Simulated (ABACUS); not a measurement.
# Electronic-structure run of SiC

- system: SiC (F-43m, 2 atoms in the cell)
- method: Kohn-Sham DFT of a periodic cell, AM05, PseudoDojo NC SR 0.4.1 PBEsol standard, no spin polarisation (ABACUS 3.10.1)

The structure derives from an entry of the Crystallography Open Database. It belongs to a series of runs on one base structure; here: bands on the converged density.

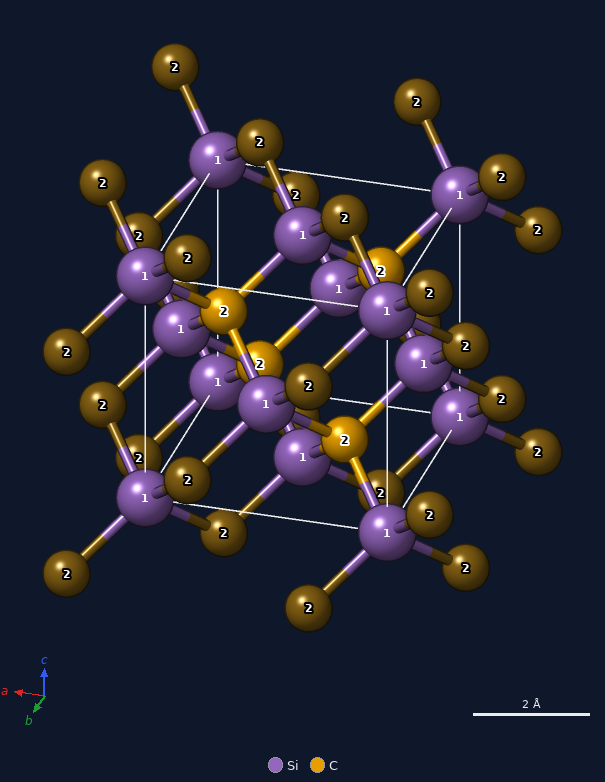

Figure 1. The structure (ball-and-stick view of the cell 4 times as large as that of the calculation, set on its symmetry axes, seen at an oblique angle; neighbours outside the cell are drawn fainter; atoms are numbered from 1 in the order of the input). Near neighbours in the crystal (not all of them lie inside the picture): Si has 4 C at 1.89 Å; C has 4 Si at 1.89 Å.

**Summary**

```csv
quantity,value
outcome,converged
space group (tolerance 0.01 Å),F-43m (216)
electrons treated,8
Fermi energy of the self-consistent step,10.082 eV
gap on the band path,1.22 eV
hardware,"4 threads of Intel Xeon (Granite Rapids), 16 GiB of memory available, shared host"
wall time,3.5 s (CPU time 14 s)
peak memory,0.36 GiB
```

**Input**
```
INPUT_PARAMETERS
suffix              SiC
calculation         nscf
basis_type          pw
pseudo_dir          ./
symmetry            -1
dft_functional      GGA_X_AM05+GGA_C_AM05
ecutwfc             82.0
pseudo_rcut         10
nspin               1
nbands              14
ks_solver           dav
smearing_method     fd
smearing_sigma      0.00367493
scf_thr             1e-08
scf_nmax            100
mixing_type         broyden
mixing_beta         0.7
init_chg            file
pw_diag_thr         1e-07
out_band            1
kpar                4
```

**File STRU**
```
ATOMIC_SPECIES
Si 28.0850 Si.upf
C 12.0110 C.upf

LATTICE_CONSTANT
1.8897261246

LATTICE_VECTORS
-2.1790000000 0.0000000000 2.1790000000
0.0000000000 2.1790000000 2.1790000000
-2.1790000000 2.1790000000 0.0000000000

ATOMIC_POSITIONS
Direct

Si
0.0
1
0.0000000000 0.0000000000 0.0000000000 1 1 1

C
0.0
1
0.2500000000 0.2500000000 0.2500000000 1 1 1
```

**File KPT**
```
K_POINTS
12
Line
0.00000000 0.00000000 0.00000000 10 // G
0.50000000 0.00000000 0.50000000 10 // X
0.50000000 0.25000000 0.75000000 10 // W
0.37500000 0.37500000 0.75000000 10 // K
0.00000000 0.00000000 0.00000000 10 // G
0.50000000 0.50000000 0.50000000 10 // L
0.62500000 0.25000000 0.62500000 10 // U
0.50000000 0.25000000 0.75000000 10 // W
0.50000000 0.50000000 0.50000000 10 // L
0.37500000 0.37500000 0.75000000 1 // K
0.62500000 0.25000000 0.62500000 10 // U
0.50000000 0.00000000 0.50000000 1 // X
```

Launched with:
```bash
OMP_NUM_THREADS=1 mpirun -np 4 abacus > log
```

**What the program printed**
```
ABACUS v3.10.1

               Atomic-orbital Based Ab-initio Computation at UStc

 ------------------------------------------------------------------------------------

 READING GENERAL INFORMATION
                           global_out_dir = OUT.SiC/
                           global_in_card = INPUT
                               pseudo_dir = ./
                              orbital_dir =
                                    DSIZE = 4
                                    GSIZE = 1

 READING UNITCELL INFORMATION
                                    ntype = 2
                  lattice constant (Bohr) = 1.88973
              lattice constant (Angstrom) = 1

 READING ATOM TYPE 1
                               atom label = Si
                      L=0, number of zeta = 1
                      L=1, number of zeta = 1
                      L=2, number of zeta = 1
             number of atom for this type = 1

 READING ATOM TYPE 2
                               atom label = C
                      L=0, number of zeta = 1
                      L=1, number of zeta = 1
                      L=2, number of zeta = 1
             number of atom for this type = 1

                        TOTAL ATOM NUMBER = 2
DIRECT COORDINATES
    atom                   x                   y                   z     mag                  vx                  vy                  vz
taud_Si1            0.0000000000        0.0000000000        0.0000000000  0.0000        0.0000000000        0.0000000000        0.0000000000
taud_C1            0.2500000000        0.2500000000        0.2500000000  0.0000        0.0000000000        0.0000000000        0.0000000000

                          Volume (Bohr^3) = 139.636
                             Volume (A^3) = 20.6919

 Lattice vectors: (Cartesian coordinate: in unit of a_0)
               -2.179                  +0              +2.179
                   +0              +2.179              +2.179
               -2.179              +2.179                  +0
 Reciprocal vectors: (Cartesian coordinate: in unit of 2 pi/a_0)
            -0.229463           -0.229463           +0.229463
            +0.229463           +0.229463           +0.229463
            -0.229463           +0.229463           -0.229463
 The esolver type has been set to : ksdft_pw

                PAO radial cut off (Bohr) = 10

 Read in pseudopotential file is Si.upf
                     pseudopotential type = NC
          exchange-correlation functional = PBESOL
                 nonlocal core correction = 1
                        valence electrons = 4
                                     lmax = 2
                           number of zeta = 2
                     number of projectors = 6
                           L of projector = 0
                           L of projector = 0
                           L of projector = 1
                           L of projector = 1
                           L of projector = 2
                           L of projector = 2
 XC functional updated to : GGA_X_AM05+GGA_C_AM05
          exchange-correlation functional = GGA_X_AM05+GGA_C_AM05
                PAO radial cut off (Bohr) = 10

 Read in pseudopotential file is C.upf
                     pseudopotential type = NC
          exchange-correlation functional = PBESOL
                 nonlocal core correction = 1
                        valence electrons = 4
                                     lmax = 1
                           number of zeta = 2
                     number of projectors = 4
                           L of projector = 0
                           L of projector = 0
                           L of projector = 1
                           L of projector = 1
 XC functional updated to : GGA_X_AM05+GGA_C_AM05
          exchange-correlation functional = GGA_X_AM05+GGA_C_AM05
     initial pseudo atomic orbital number = 8

 SETUP THE ELECTRONS NUMBER
            electron number of element Si = 4
      total electron number of element Si = 4
             electron number of element C = 4
       total electron number of element C = 4
            AUTOSET number of electrons:  = 8
                           occupied bands = 4
                                   NBANDS = 14
                                   NLOCAL = 18

 SETUP THE PLANE WAVE BASIS
 energy cutoff for charge/potential (unit:Ry) = 328
            fft grid for charge/potential = [ 36, 36, 36 ]
                        fft grid division = [ 1, 1, 1 ]
        big fft grid for charge/potential = [ 36, 36, 36 ]
                                     nbxx = 46656
                                     nrxx = 46656

 SETUP PLANE WAVES FOR CHARGE/POTENTIAL
                    number of plane waves = 14067
                         number of sticks = 769

 PARALLEL PW FOR CHARGE/POTENTIAL
     PROC   COLUMNS(POT)             PW
        1            769          14067
 --------------- sum -------------------
        1            769          14067
                            number of |g| = 190
                                  max |g| = 29.6438
                                  min |g| = 0

----------- Double Check Mixing Parameters Begin ------------
mixing_type: broyden
mixing_beta: 0.7
mixing_gg0: 1
mixing_gg0_min: 0.1
mixing_ndim: 8
----------- Double Check Mixing Parameters End ------------

 SETUP K-POINTS
                                    nspin = 1
                                   nkstot = 102
K-POINTS DIRECT COORDINATES
 KPOINTS    DIRECT_X    DIRECT_Y    DIRECT_Z  WEIGHT
       1  0.00000000  0.00000000  0.00000000  1.0000
       2  0.05000000  0.00000000  0.05000000  1.0000
       3  0.10000000  0.00000000  0.10000000  1.0000
       4  0.15000000  0.00000000  0.15000000  1.0000
       5  0.20000000  0.00000000  0.20000000  1.0000
       6  0.25000000  0.00000000  0.25000000  1.0000
       7  0.30000000  0.00000000  0.30000000  1.0000
       8  0.35000000  0.00000000  0.35000000  1.0000
       9  0.40000000  0.00000000  0.40000000  1.0000
      10  0.45000000  0.00000000  0.45000000  1.0000
      11  0.50000000  0.00000000  0.50000000  1.0000
      12  0.50000000  0.02500000  0.52500000  1.0000
      13  0.50000000  0.05000000  0.55000000  1.0000
      14  0.50000000  0.07500000  0.57500000  1.0000
      15  0.50000000  0.10000000  0.60000000  1.0000
      16  0.50000000  0.12500000  0.62500000  1.0000
      17  0.50000000  0.15000000  0.65000000  1.0000
      18  0.50000000  0.17500000  0.67500000  1.0000
      19  0.50000000  0.20000000  0.70000000  1.0000
      20  0.50000000  0.22500000  0.72500000  1.0000
      21  0.50000000  0.25000000  0.75000000  1.0000
      22  0.48750000  0.26250000  0.75000000  1.0000
      23  0.47500000  0.27500000  0.75000000  1.0000
      24  0.46250000  0.28750000  0.75000000  1.0000
      25  0.45000000  0.30000000  0.75000000  1.0000
      26  0.43750000  0.31250000  0.75000000  1.0000
      27  0.42500000  0.32500000  0.75000000  1.0000
      28  0.41250000  0.33750000  0.75000000  1.0000
      29  0.40000000  0.35000000  0.75000000  1.0000
      30  0.38750000  0.36250000  0.75000000  1.0000
[... 72 further k points ...]

           k-point number in this process = 26
       minimum distributed K point number = 25

[... K-POINTS CARTESIAN COORDINATES: 26 rows ...]

[... K-POINTS DIRECT COORDINATES: 26 rows ...]

 SETUP PLANE WAVES FOR WAVE FUNCTIONS
     energy cutoff for wavefunc (unit:Ry) = 82
              fft grid for wave functions = [ 36, 36, 36 ]
                    number of plane waves = 2277
                         number of sticks = 235

 PARALLEL PW FOR WAVE FUNCTIONS
     PROC   COLUMNS(POT)             PW
        1            235           2277
 --------------- sum -------------------
        1            235           2277

 SETUP NONLOCAL PSEUDOPOTENTIALS IN PLANE WAVE BASIS
 Si non-local projectors:
 projector 1 L=0
 projector 2 L=0
 projector 3 L=1
 projector 4 L=1
 projector 5 L=2
 projector 6 L=2
 C non-local projectors:
 projector 1 L=0
 projector 2 L=0
 projector 3 L=1
 projector 4 L=1
      TOTAL NUMBER OF NONLOCAL PROJECTORS = 26

 Init Non-Local PseudoPotential table :
 Init Non-Local-Pseudopotential done.

                                     npwx = 1807

 Make real space PAO into reciprocal space.
       max mesh points in Pseudopotential = 1001
     dq(describe PAO in reciprocal space) = 0.01
                                    max q = 1091

 number of pseudo atomic orbitals for Si is 2
WARNING: norm of atomic wavefunction # 2 of atomic type Si is 0.999853, renormalized

 number of pseudo atomic orbitals for C is 2
WARNING: norm of atomic wavefunction # 2 of atomic type C is 0.999989, renormalized

 -------------------------------------------
 NONSELF-CONSISTENT
 -------------------------------------------
                                 init_chg = file
 try to read charge from file
 Read in the charge density: OUT.SiC//SiC-CHARGE-DENSITY.restart

 PW ALGORITHM --------------- ION=   1  ELEC=   1--------------------------------
 k(1/102) Iter steps (avg)=10 threshold=1e-07
 k(2/102) Iter steps (avg)=11 threshold=1e-07
 k(3/102) Iter steps (avg)=11 threshold=1e-07
 k(4/102) Iter steps (avg)=11 threshold=1e-07
 k(5/102) Iter steps (avg)=10 threshold=1e-07
 k(6/102) Iter steps (avg)=11 threshold=1e-07
 k(7/102) Iter steps (avg)=13 threshold=1e-07
 k(8/102) Iter steps (avg)=15 threshold=1e-07
 k(9/102) Iter steps (avg)=31 threshold=1e-07
 k(10/102) Iter steps (avg)=16 threshold=1e-07
 k(11/102) Iter steps (avg)=16 threshold=1e-07
 k(12/102) Iter steps (avg)=14 threshold=1e-07
 k(13/102) Iter steps (avg)=16 threshold=1e-07
 k(14/102) Iter steps (avg)=17 threshold=1e-07
 k(15/102) Iter steps (avg)=30 threshold=1e-07
 k(16/102) Iter steps (avg)=19 threshold=1e-07
 k(17/102) Iter steps (avg)=17 threshold=1e-07
 k(18/102) Iter steps (avg)=16 threshold=1e-07
 k(19/102) Iter steps (avg)=17 threshold=1e-07
 k(20/102) Iter steps (avg)=35 threshold=1e-07
 k(21/102) Iter steps (avg)=54 threshold=1e-07
 k(22/102) Iter steps (avg)=37 threshold=1e-07
 k(23/102) Iter steps (avg)=24 threshold=1e-07
 k(24/102) Iter steps (avg)=21 threshold=1e-07
 k(25/102) Iter steps (avg)=18 threshold=1e-07
 k(26/102) Iter steps (avg)=15 threshold=1e-07
[... levels at 26 k points of this process ...]

 Density error is 0.00000000000
                          Error Threshold = 1.00000000000e-07
----------------------------------------------------------
     Energy           Rydberg                 eV
----------------------------------------------------------
 E_KohnSham     -20.5079856908       -279.0254598971
 E_KS(sigma->0) -20.5079856678       -279.0254595847
 E_Harris       -20.5079856908       -279.0254598971
 E_band         2.0468909481         27.8493800790
 E_one_elec     5.6049021498         76.2586059694
 E_Hartree      2.2856284176         31.0975699906
 E_xc           -7.4672944428        -101.5977530654
 E_Ewald        -20.9312217695       -284.7838821670
 E_entropy(-TS) -0.0000000459        -0.0000006247
 E_descf        0.0000000000         0.0000000000
 E_exx          0.0000000000         0.0000000000
 E_Fermi        0.7427712359         10.1059211189
----------------------------------------------------------

 charge density convergence is achieved
 final etot is -279.02545990 eV
 EFERMI = 10.105921119 eV

 STATE ENERGY(eV) AND OCCUPATIONS    NSPIN == 1
 1/26 kpoint (Cartesian) = 0.0000 0.0000 0.0000 (1807 pws)
       1       -5.98131      0.0196078
       2        9.46423      0.0196078
       3        9.46423      0.0196078
       4        9.46423      0.0196078
       5        15.6341    1.88346e-50
       6        16.6732    1.77590e-59
       7        16.6732    1.77590e-59
       8        16.6732    1.77590e-59
       9        23.9016        0.00000
      10        23.9016        0.00000
      11        25.7455        0.00000
      12        26.5886        0.00000
      13        26.5886        0.00000
      14        26.5886        0.00000

 2/26 kpoint (Cartesian) = -0.022946 0.0000 0.0000 (1787 pws)
       1       -5.91580      0.0196078
       2        9.25588      0.0196078
       3        9.33246      0.0196078
       4        9.33246      0.0196078
       5        15.8128    5.28357e-52
       6        16.5052    5.11863e-58
       7        16.8634    3.95793e-61
       8        16.8634    3.95793e-61
       9        22.9990        0.00000
      10        23.9747        0.00000
      11        25.9693        0.00000
      12        26.7201        0.00000
      13        26.7201        0.00000
      14        27.3767        0.00000

 3/26 kpoint (Cartesian) = -0.045893 0.0000 0.0000 (1780 pws)
       1       -5.71986      0.0196078
       2        8.70545      0.0196078
       3        8.98213      0.0196078
       4        8.98213      0.0196078
       5        15.8457    2.73779e-52
       6        16.4305    2.28119e-57
       7        17.3857    1.15159e-65
       8        17.3857    1.15159e-65
       9        21.5034        0.00000
      10        24.1937        0.00000
      11        26.7361        0.00000
      12        27.1144        0.00000
      13        27.1144        0.00000
      14        28.4580        0.00000

 4/26 kpoint (Cartesian) = -0.068839 0.0000 0.0000 (1756 pws)
       1       -5.39539      0.0196078
       2        7.94567      0.0196078
       3        8.50777      0.0196078
       4        8.50777      0.0196078
       5        15.1670    2.14874e-46
       6        16.7411    4.56634e-60
       7        18.1367    3.44971e-72
       8        18.1367    3.44971e-72
       9        20.3779        0.00000
      10        24.5568        0.00000
      11        27.7692        0.00000
      12        27.7692        0.00000
      13        27.8888        0.00000
      14        29.3348        0.00000

 5/26 kpoint (Cartesian) = -0.091785 0.0000 0.0000 (1748 pws)
       1       -4.94588      0.0196078
       2        7.06629      0.0196078
       3        7.99508      0.0196078
       4        7.99508      0.0196078
       5        14.3154    5.35968e-39
       6        16.4504    1.53127e-57
       7        19.0188    7.52393e-80
       8        19.0188    7.52393e-80
       9        20.2357        0.00000
      10        25.0608        0.00000
      11        28.6727        0.00000
      12        28.6727        0.00000
      13        29.2850        0.00000
      14        30.1112        0.00000

 6/26 kpoint (Cartesian) = -0.11473 0.0000 0.0000 (1748 pws)
       1       -4.37704      0.0196078
       2        6.10864      0.0196078
       3        7.50290      0.0196078
       4        7.50290      0.0196078
       5        13.3974    5.04698e-31
       6        15.6988    5.16420e-51
       7        19.9596    5.06293e-88
       8        19.9596    5.06293e-88
       9        20.8939        0.00000
      10        25.6996        0.00000
      11        29.7888        0.00000
      12        29.7888        0.00000
      13        30.6186        0.00000
      14        31.0765        0.00000

[... levels at 20 further k points ...]

 --------------------------------------------
 !FINAL_ETOT_IS -279.0254598970938 eV
 --------------------------------------------

 Output bands in file: OUT.SiC/BANDS_1.dat
```

**Standard output**
```
ABACUS v3.10.1

               Atomic-orbital Based Ab-initio Computation at UStc

 dft_functional readin is: GGA_X_AM05+GGA_C_AM05
 dft_functional in pseudopot file is: PBESOL
 Please make sure this is what you need
 dft_functional readin is: GGA_X_AM05+GGA_C_AM05
 dft_functional in pseudopot file is: PBESOL
 Please make sure this is what you need
 UNIFORM GRID DIM        : 36 * 36 * 36
 UNIFORM GRID DIM(BIG)   : 36 * 36 * 36
func,idGGA_X_AM05 120
func,idGGA_C_AM05 135
 ---------------------------------------------------------
 ---------------------------------------------------------
 SPIN    KPOINTS         PROCESSORS  THREADS
 1       102             4           4
 ---------------------------------------------------------
 Use plane wave basis
 ---------------------------------------------------------
 ELEMENT NATOM       XC
 Si      1
 C       1
 ---------------------------------------------------------
 Initial plane wave basis and FFT box
 ---------------------------------------------------------
 -------------------------------------------
 NONSELF-CONSISTENT :
 -------------------------------------------
 START CHARGE      : file
 ITER       ETOT/eV          EDIFF/eV         DRHO     TIME/s
 DA1     -2.79025460e+02   0.00000000e+00   0.0000e+00   3.12
```
